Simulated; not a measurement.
**Single-point calculation of Mo₅Si₁₂ (part 1 of 2)**

Mo₅Si₁₂ (slab, 17 atoms in the cell), computed with DFT PBEsol, scalar-relativistic, plane waves, PAW, no spin polarisation.

The structure derives from an entry of the Crystallography Open Database. It belongs to a series of runs on one base structure; here: (1 1 2) slab cut from the bulk. Figures and captions count atoms from 1; the log counts them from 0 in places.

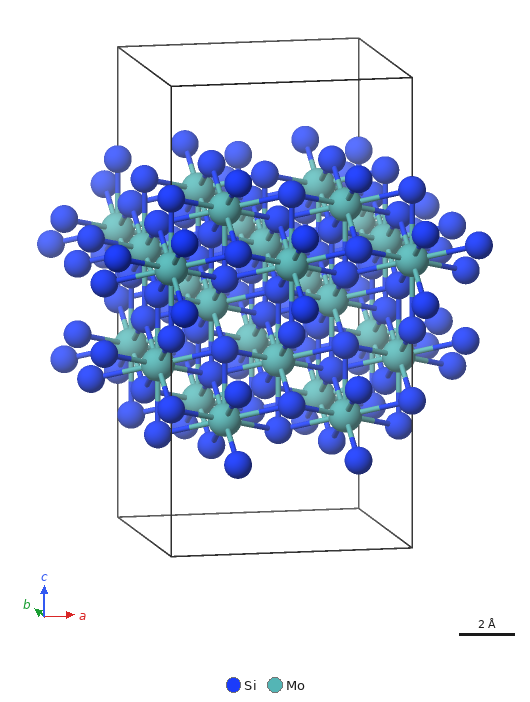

Figure 1. The input geometry (ball-and-stick view of the 2 × 2 repeat of the cell, with the vacuum cut short, seen slightly off an axis; bonded neighbours outside the cell are drawn too). An atom can appear more than once, as a periodic image.

## Input file
```yaml
crystal:
  lattice:
    - [4.5114404978, 0.0, 0.0]
    - [0.0, 4.5146191219, 0.0]
    - [0.0, 0.0, 25.4346623742]
  atoms:
    - { symbol: Si, position: [0.5, 0.752473408, 0.2948731888] }
    - { symbol: Si, position: [0.0, 0.4971746791, 0.3210113731] }
    - { symbol: Mo, position: [0.5, 0.2496480871, 0.3463538248] }
    - { symbol: Si, position: [0.0, 0.0021214952, 0.3716962764] }
    - { symbol: Si, position: [0.5, 0.7468227662, 0.3978344607] }
    - { symbol: Mo, position: [0.0, 0.4992961743, 0.4231769124] }
    - { symbol: Si, position: [0.5, 0.2517695823, 0.448519364] }
    - { symbol: Si, position: [0.0, 0.9964708534, 0.4746575484] }
    - { symbol: Mo, position: [0.5, 0.7489442614, 0.5] }
    - { symbol: Si, position: [0.0, 0.5014176694, 0.5253424516] }
    - { symbol: Si, position: [0.5, 0.2461189405, 0.551480636] }
    - { symbol: Mo, position: [0.0, 0.9985923485, 0.5768230876] }
    - { symbol: Si, position: [0.5, 0.7510657565, 0.6021655393] }
    - { symbol: Si, position: [0.0, 0.4957670276, 0.6283037236] }
    - { symbol: Mo, position: [0.5, 0.2482404356, 0.6536461752] }
    - { symbol: Si, position: [0.0, 0.0007138437, 0.6789886269] }
    - { symbol: Si, position: [0.5, 0.7454151147, 0.7051268112] }
basis:
  ecutwfc: 420
kpoints:
  mp_grid: { grid: [8, 8, 1] }
hamiltonian:
  xc: pbesol
scf:
  occupations: { method: gaussian, width: 0.1 }
output:
  forces: true
  stress: true
  eigenvalues: true
  write_density: true
  write_potential: true
  elf: true
  volumetric_format: npy
efield:
  axis: 3
  dipole_correction: true
  ramp_width: 0.04
```

Machine: 2 threads of Intel Xeon (Granite Rapids), 32 GiB of memory available, shared host.

Command:
```bash
dft run input.yaml --threads 2 --pin off --max-ram 5120MiB --backend cpu --events-out ev --progress --plain --runs-dir out
```

## Log
```
Engine: dft, x86_64-unknown-linux-gnu
Pseudopotentials: kind: paw
Pseudopotential: Si, paw, valence charge 4, recommended cutoff 420 eV (normal), Si.paw
Pseudopotential: Mo, paw, valence charge 14, recommended cutoff 420 eV (normal), Mo.paw
Functional definition: PBEsol
  exchange = pbesol_x
  correlation = pbesol_c
Crystal: 17 atoms, lattice volume = 518.039 Å³
Basis set: ecut = 420 eV, 10165 PW (Γ), exchange–correlation on 64×64×360 points (8 copies of the dense FFT grid, shifted against one another)
Bands: 76, of which v1, the nominal top of the filled ones, is band 59 counted from 1 (58 counted from 0)
Symmetry: 2 space group operations
k-points: 25 of 64 (time reversal used)
Non-local potential: Si, projectors of the file, l = 0: 2, l = 1: 2, l = 2: 2
Non-local potential: Mo, projectors of the file, l = 0: 3, l = 1: 2, l = 2: 2, l = 3: 1
PAW form: soft (Blöchl's): semilocal exchange-correlation on the pseudo side does not see the compensation charge
PAW frozen core: Si, regenerated for the run's functional, and the local potential with it (the file was generated under x = pbe(κ = 0.804, μ = 0.2195149727645171), c = pbe(β = 0.06672455060314922))
PAW frozen core: Mo, regenerated for the run's functional, and the local potential with it (the file was generated under x = pbe(κ = 0.804, μ = 0.2195149727645171), c = pbe(β = 0.06672455060314922))
PAW one-centre angular grid: Si, 110 points (default); XC on 64 Gauss nodes
PAW one-centre angular grid: Mo, 590 points (default); XC on 64 Gauss nodes
Initial density: superposition of atomic densities (neutral atoms: chi_scale 0, normalization atom), corrected by the library's trained network
Initial wavefunctions: pseudopotential atomic-orbital guess
Functional: x = pbesol(κ = 0.804, μ = 0.12345679012345678), c = pbesol(β = 0.046)
SCF iter   1: F=—  HF=-31948.961193 eV  |F-HF|=—  |Δ(HF+E_count)|=         —  Δρ=4.91e-3  dr2=4.95e-1  ethr=1.77e-3  p=-0.000 e·Å  D=-9.21e-13 V/Å  ΔV_dip=0.00 eV  dr2_dipole=5.38e-10  V_vac-E_F(+/−)=4.69/4.69 eV  ⟨swp⟩=11.1  Hψ=11626  notcnv=0  defer=5
efield: sawtooth ramp at fractional position 0.9800 (placed from the atoms, in the widest stretch of the axis that holds none; the zero of the levels goes with the place), width 0.0400; the density the first Hamiltonian is built on has a dipole p = -0.000 e·Å; the dipole correction subtracts the counter field D = -9.21e-13 V/Å, which shifts the + side's vacuum level by +0.00 eV against the − side's; the planar-averaged density in the ramp window peaks in size at 3.1e-5 e/Å³
preconditioner: auto → LDOS  [metal: Δε(μ)=0.056 eV  Ē_g=6.787 eV  σ=0.100 eV  W_gap=0.30  n_scr=96 (ndim 8)  ℏωp=14.4 eV  f_vac=0.473  D(μ)=5.45/eV (n_scr^D=10)  β→1.0]
SCF iter   2: F=—  HF=-31948.934423 eV  |F-HF|=—  |Δ(HF+E_count)|=   2.68e-2  Δρ=2.69e-3  dr2=1.22e-1  ethr=4.19e-4  p=0.000 e·Å  D=1.30e-5 V/Å  ΔV_dip=-0.00 eV  dr2_dipole=4.84e-9  V_vac-E_F(+/−)=4.65/4.65 eV  ⟨swp⟩=2.6  Hψ=3309  notcnv=0  defer=242
SCF iter   3: F=—  HF=-31948.920618 eV  |F-HF|=—  |Δ(HF+E_count)|=   1.38e-2  Δρ=1.47e-3  dr2=5.36e-2  ethr=1.03e-4  p=-0.000 e·Å  D=-4.70e-7 V/Å  ΔV_dip=0.00 eV  dr2_dipole=3.57e-8  V_vac-E_F(+/−)=4.64/4.64 eV  ⟨swp⟩=3.0  Hψ=3607  notcnv=0  defer=242
SCF iter   4: F=—  HF=-31948.913071 eV  |F-HF|=—  |Δ(HF+E_count)|=   7.55e-3  Δρ=4.60e-4  dr2=5.36e-3  ethr=4.54e-5  p=-0.000 e·Å  D=-2.60e-7 V/Å  ΔV_dip=0.00 eV  dr2_dipole=8.54e-8  V_vac-E_F(+/−)=4.63/4.63 eV  ⟨swp⟩=2.2  Hψ=2502  notcnv=0  defer=242
SCF iter   5: F=—  HF=-31948.912739 eV  |F-HF|=—  |Δ(HF+E_count)|=   3.32e-4  Δρ=1.44e-4  dr2=3.77e-4  ethr=4.54e-6  p=0.000 e·Å  D=1.04e-6 V/Å  ΔV_dip=-0.00 eV  dr2_dipole=7.84e-9  V_vac-E_F(+/−)=4.61/4.61 eV  ⟨swp⟩=2.3  Hψ=2772  notcnv=0  defer=236
SCF iter   6: F=—  HF=-31948.912711 eV  |F-HF|=—  |Δ(HF+E_count)|=   2.78e-5  Δρ=4.51e-5  dr2=1.79e-5  ethr=3.19e-7  p=-0.000 e·Å  D=-5.28e-8 V/Å  ΔV_dip=0.00 eV  dr2_dipole=3.84e-9  V_vac-E_F(+/−)=4.61/4.61 eV  ⟨swp⟩=2.6  Hψ=3059  notcnv=0  defer=236
SCF iter   7: F=—  HF=-31948.912790 eV  |F-HF|=—  |Δ(HF+E_count)|=   7.91e-5  Δρ=2.37e-5  dr2=6.80e-6  ethr=1.52e-8  p=-0.000 e·Å  D=-1.04e-9 V/Å  ΔV_dip=0.00 eV  dr2_dipole=6.72e-11  V_vac-E_F(+/−)=4.61/4.61 eV  ⟨swp⟩=2.7  Hψ=3259  notcnv=0  defer=78
SCF iter   8: F=—  HF=-31948.912790 eV  |F-HF|=—  |Δ(HF+E_count)|=   3.73e-7  Δρ=7.86e-6  dr2=4.89e-7  ethr=5.77e-9  p=-0.000 e·Å  D=-2.07e-8 V/Å  ΔV_dip=0.00 eV  dr2_dipole=6.45e-11  V_vac-E_F(+/−)=4.61/4.61 eV  ⟨swp⟩=2.2  Hψ=2467  notcnv=0  defer=78
SCF iter   9: F=—  HF=-31948.912790 eV  |F-HF|=—  |Δ(HF+E_count)|=   3.09e-7  Δρ=2.67e-6  dr2=1.14e-7  ethr=8.47e-11  p=0.000 e·Å  D=1.52e-9 V/Å  ΔV_dip=-0.00 eV  dr2_dipole=5.08e-13  V_vac-E_F(+/−)=4.61/4.61 eV  ⟨swp⟩=26.7  Hψ=19873  notcnv=0
SCF iter  10: F=-31948.912790 eV  HF=-31948.912790 eV  |F-HF|=1.42e-8  |Δ(HF+E_count)|=   5.18e-8  Δρ=8.68e-7  dr2=5.02e-9  ethr=8.47e-11  p=0.000 e·Å  D=3.21e-8 V/Å  ΔV_dip=-0.00 eV  dr2_dipole=1.34e-14  V_vac-E_F(+/−)=4.61/4.61 eV  ⟨swp⟩=11.6  Hψ=13971  notcnv=0
SCF 1 converged in 10 iterations: F = -31948.912790 eV  dr2 = 5.02e-9
  greatest PAW one-centre occupation: 0.999 electrons in one spin orbital (limit 2), on the Mo atom at site 5 (counted from 0), in its partial waves of l = 0
```

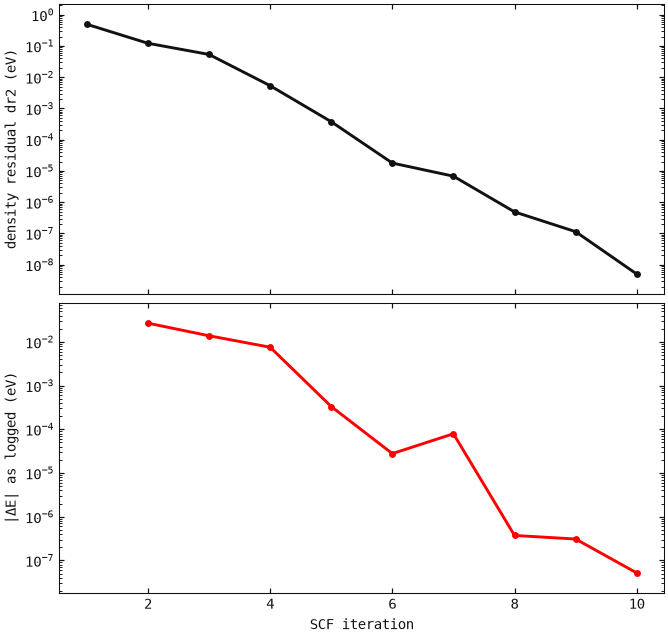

Figure 2. Convergence of the self-consistent field: density residual dr2 and size of the energy change against the SCF iteration. The residual falls at every step.

```
WARN: The output density's exchange-correlation potential varies sharply where the density is thin. Do not read a vacuum level from v_tot or v_xc, or from such a field of the output density. On a cell that repeats whose density bears no net charge and no dipole along the vacuum's axis use v_es (v_loc + v_h of the components); under efield.dipole_correction with no amplitude use v_es + v_field, which holds any external_charges[].barrier, or the levels of the report's work_function block, which leave it out; under a non-zero efield.amplitude the vacuum is tilted and has no level; on a cell that repeats and bears such a dipole with no correction it is tilted too, and efield.dipole_correction with no amplitude gives each side of its ramp a level where efield: is served; in a cell that repeats whose density bears a net charge (total_charge, or a fill off its count) it is curved and has none; of a slab under crystal.periodic whose density bears no net charge use v_es, which has a level on each side, short of where the two are joined; of another it falls or rises all the way out and has none; of a slab beside external_charges read slab_vacuum_level instead, which it has where they leave it neutral. The grid or the basis barely resolves most such structure, and the values can differ between equally converged runs; as a rule a tighter scf.convergence.dr2_threshold does not remove it. Where the density itself ripples (under the LDA too) a higher basis.ecutwfc lessens it. The files hold the spikes' plane waves up to the density's cutoff. Files: v_tot_of_output_density and the like, and their columns of v_z.tsv (output.write_potential); v_xc_of_output_density and the like, and their columns of v_comp_z.tsv (output.write_potential_components). Measured: with its Gaussian average of σ = 0.25 Å subtracted twice, the exchange-correlation potential is over 0.1 eV at 9 of the grid points where the equally averaged density (valence and model cores) is under 1e-3 e/Å³, and 0.211 eV at the most among them, at an averaged density of 6.9e-9 e/Å³. See output.write_potential in the manual, Limitations
SCF converged after 10 iterations
Free energy (F): -31948.912790 eV
Harris-Foulkes:  -31948.912790 eV  (|F-HF|=1.42e-8)
Internal energy: -31948.883851 eV  (E = F + TS)
E sigma→0 (E₀):  -31948.898321 eV
Entropy (-TS):   -0.028939 eV (-1.702 meV/atom)
Fermi energy:    4.104326 eV
Dipole field:    D = 0.000000 V/Å  (p = 0.000000 e·Å, saw-weighted, corrected)
Work function:   Φ+ = 4.6058 eV   Φ− = 4.6058 eV
Levels:          The Fermi level and band energies are counted from a zero that moves with the ramp; work functions are not
--- Per-component energies (eV) ---
  E_band       = -1500.948837
  E_kinetic    = 2722.678533
  E_local      = -95551.651270  (includes V_loc(G=0)·N_el)
  E_nonlocal   = 1026.693281
  E_hartree    = 46390.731820
  E_xc         = -1584.469730
  E_vxc        = -1725.747179  (∫ρ·V_xc dr)
  E_paw        = -21704.746360  (= ΣΔE_a)
  E_vpaw       = -754.385213  (= ΣTr[D̂ρ^β])
  E_aug_tail   = 0.000205  (compensation charges beyond the density's cutoff)
  E_efield     = 0.000000  (sawtooth field / dipole correction)
  E_vefield    = 0.000000  (∫n·V_field dr)
  E_ewald      = 36750.454445
  E_core_change = 1.425225  (= ΣΔE_core)
  E_smearing   = -0.028939  (= −TS)
  E_closure    = -0.000000  (closes the sum)
  Σ components = -31948.912790   (vs F -31948.912790, Δ=0.00e0)
```

Cost: the PBEsol single point behind this (17 atoms in its input) took 47 s (wall time) on 2 threads of Intel Xeon 6975P-C (Granite Rapids). The machine was shared with other jobs. The program was a development build.
